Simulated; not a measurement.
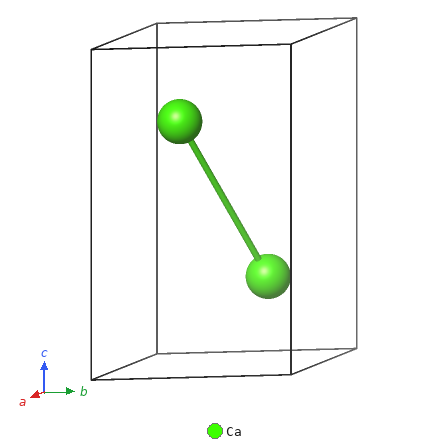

System: Ca, space group P6_3/mmc (No. 194). The picture shows the cell.

The given structure:
```yaml
crystal:
  lattice:
    - [3.98000, 0.00000, 0.00000]
    - [-1.99000, 3.44678, 0.00000]
    - [0.00000, 0.00000, 6.52000]
  atoms:
    - { symbol: Ca, position: [0.33333, 0.66667, 0.25000] }
    - { symbol: Ca, position: [0.66667, 0.33333, 0.75000] }
```

Computed with an electronic-structure code: biaxial strain in the xy plane and strain along z of a crystal, fractional coordinates fixed, by plane-wave density functional theory with PAW datasets, free energies less that of the undisturbed cell. Level: r2SCAN, no spin polarisation.

| setting | value |
| --- | --- |
| wave cutoff | 500 eV |
| k mesh | 12×12×8 |
| occupations | Gaussian |
| smearing width | 0.15 eV |
| k shift | (0, 0, 0) (mesh steps) |
| start | as given |

Describe the result: the map of the energy change over strain zz and strain xx = yy. The grid: strain zz −0.08, −0.04, 0, 0.04, 0.08 ; strain xx = yy −0.08, −0.04, 0, 0.04, 0.08.

At the origin the energy is lower than all eight neighbouring grid points, so a minimum lies at or close to the given structure. The energy change is least, 0 meV/atom, at strain zz of 0 and strain xx = yy of 0, and largest, 143 meV/atom, at strain zz of 0.08 and strain xx = yy of 0.08. Near the origin the softest direction lies along strain zz, turned by about 16° so that strain xx = yy takes the opposite sign; the curvature across the valley is 2.4 times that along it.

Energy change (meV/atom); rows strain xx = yy, columns strain zz:
|  | −0.08 | −0.04 | 0 | 0.04 | 0.08 |
| --- | --- | --- | --- | --- | --- |
| −0.08 | 126 | 82 | 66 | 72 | 97 |
| −0.04 | 54 | 20 | 9 | 18 | 43 |
| 0 | 27 | 4 | 0 | 14 | 41 |
| 0.04 | 37 | 25 | 28 | 47 | 78 |
| 0.08 | 77 | 73 | 84 | 108 | 143 |

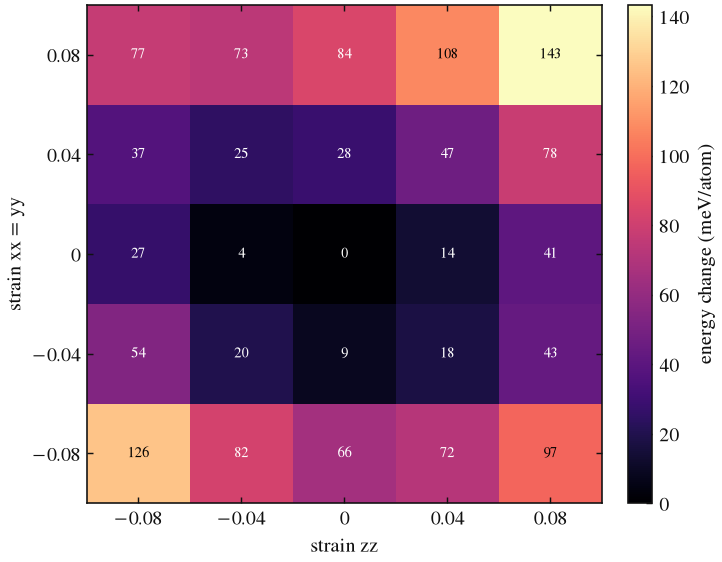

Note: reference crystal is not relaxed.

Run times: 25 of the runs behind this (r2SCAN single point; inputs of 2 atoms) needed 9.9 to 19 s of wall time each (median 15 s), on one thread of Arm Neoverse V2. Launch command: `dft run input.yaml --threads 1 --pin off --max-ram 2560MiB --backend cpu --events-out ev --progress --plain --runs-dir out`. The hosts were shared, and the program was a development build.
